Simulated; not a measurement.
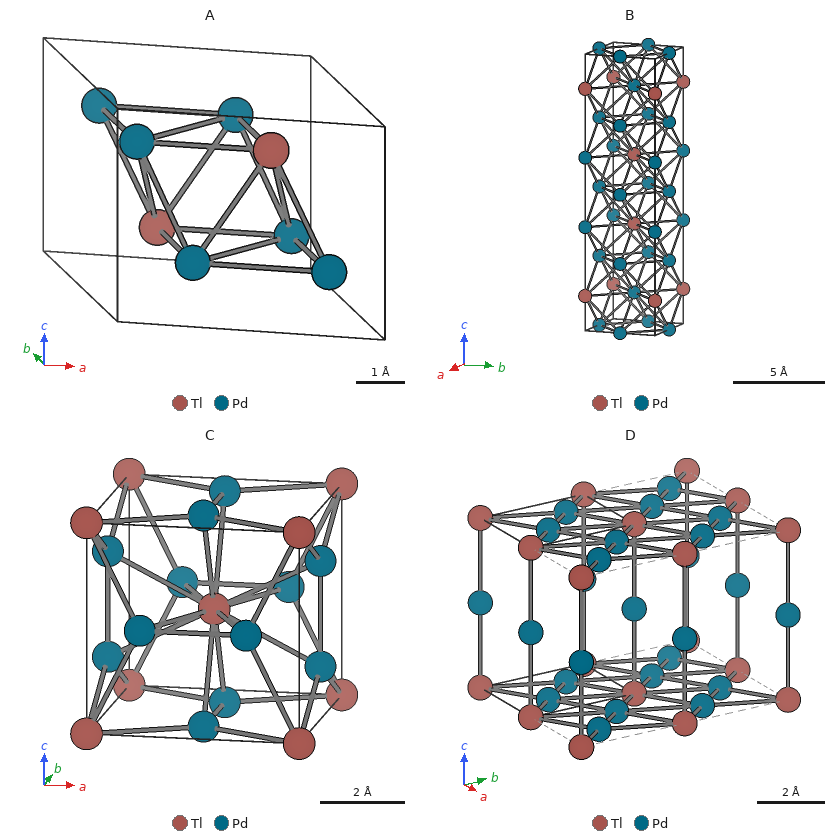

Four structures of TlPd₃, each relaxed to rest (conventional cells in solid outline, small ones repeated, each panel with its own scale). Method: DFT PBE, scalar-relativistic, plane waves, PAW, without spin polarisation.

What are the structures shown?

A: 8 atoms a cell on a primitive hexagonal lattice, P6_3/mmc; B: 16 atoms a cell on a body-centred tetragonal lattice, I4/mmm; C: Cr₃Si (A15) type, Pm-3n; D: 4 atoms a cell on a primitive hexagonal lattice, P6/mmm.

Rank them by energy, lowest first.

B, then A (+25 meV/atom), C (+165 meV/atom) and D (+825 meV/atom), energies at zero smearing.

Collect the results in a table.

| panel | structure | E − E(lowest) (meV/atom) | volume (Å³/atom) | gap (eV) |
| --- | --- | --- | --- | --- |
| B | I4/mmm | 0 | 17.0 | metal |
| A | P6_3/mmc | 25 | 17.1 | metal |
| C | Pm-3n | 165 | 17.5 | metal |
| D | P6/mmm | 825 | 25.4 | metal |

Some of these may be structure types tried for this composition rather than known phases, and the most stable form need not be among them. Gaps are taken on the k-mesh or band path of each run.

Time and hardware: 4 timed runs behind this (PBE cell relaxation; inputs of 4 to 8 atoms) took 41 s to 2.5 min of wall time each, on 1 to 4 threads of various Arm Neoverse and Intel Xeon processors. The hosts were shared, so the times are rough. The program was a development build.
